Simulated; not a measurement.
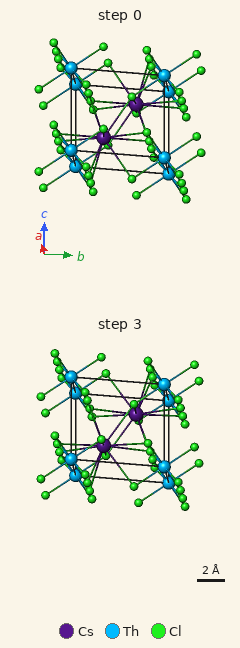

The structure of solid Cs₂ThCl₆ (built on the Cs2ThCl6-type type) (coarse preliminary run) before (top) and after (bottom) a relaxation, at one scale.

A ball-and-stick model of the cell of the calculation, seen from a free direction.

All numbers below come from DFT PBE, scalar-relativistic, plane waves, PAW.

Input file:
```yaml
crystal:
  lattice:
    - [7.8118548833, -1.0e-10, 0.0]
    - [-3.9059274416, 6.7652647797, 0.0]
    - [0.0, 0.0, 6.1949005616]
  atoms:
    - { symbol: Cs, position: [0.3333333333, 0.6666666667, 0.75] }
    - { symbol: Cs, position: [0.6666666667, 0.3333333333, 0.25] }
    - { symbol: Th, position: [0.0, 0.0, 0.0] }
    - { symbol: Cl, position: [0.178, 0.822, 0.256] }
    - { symbol: Cl, position: [0.178, 0.356, 0.256] }
    - { symbol: Cl, position: [0.644, 0.822, 0.256] }
    - { symbol: Cl, position: [0.822, 0.178, 0.744] }
    - { symbol: Cl, position: [0.356, 0.178, 0.744] }
    - { symbol: Cl, position: [0.822, 0.644, 0.744] }
basis:
  ecutwfc: 420
  ecutrho_ratio: 4
kpoints:
  mp_grid: { grid: [4, 4, 4] }
hamiltonian:
  xc: pbe
scf:
  occupations: { method: gaussian, width: 0.05 }
output:
  forces: true
  stress: true
  eigenvalues: true
relax:
  f_tol: 0.04
  max_steps: 40
  cell: { stress_tol: 0.4, fix: [volume] }
```

Q: Describe what moved and what it gained.

A: The energy falls by 0.973 eV per cell of the calculation in 2 accepted moves (3 points after the start). Largest force component: 1.3 eV/Å at the start, 0.039 eV/Å at the end. Pressure: −3.44 GPa at the start and 0.12 GPa at the end. The SCF was repeated once at an unchanged geometry on a basis and grid sized afresh for the cell, which shifted the energy by less than 0.05 meV per cell of the calculation at most. The largest moves relative to the cell, 0.19 Å, are those of Cl4, Cl5, Cl6, Cl7, Cl8 and Cl9. Cl4 goes along [−2 2 −3]. By element the largest moves are Cl 0.19 Å, Cs 0.07 Å. Th stays in place. The drawn cell changes at constant volume: a = b 7.812 → 7.809 Å (0.0 %), c 6.195 → 6.199 Å (+0.1 %). Some distances before and after: Th3–Cl4 2.884 → 2.690 Å, Cs1–Cl4 3.712 → 3.838 Å, Cs1–Cl4 (another image) 3.774 → 3.830 Å. Among the angles between lasting bonds that change: Cs2–Cl8–Cs2 111.7° → 107.9°, Cs1–Cl8–Cs2 91.7° → 88.2°, Cs1–Cl8–Th3 87.8° → 91.2°. The space group stays P-3m1 (No. 164). The run took about 80 core-seconds on a shared host.
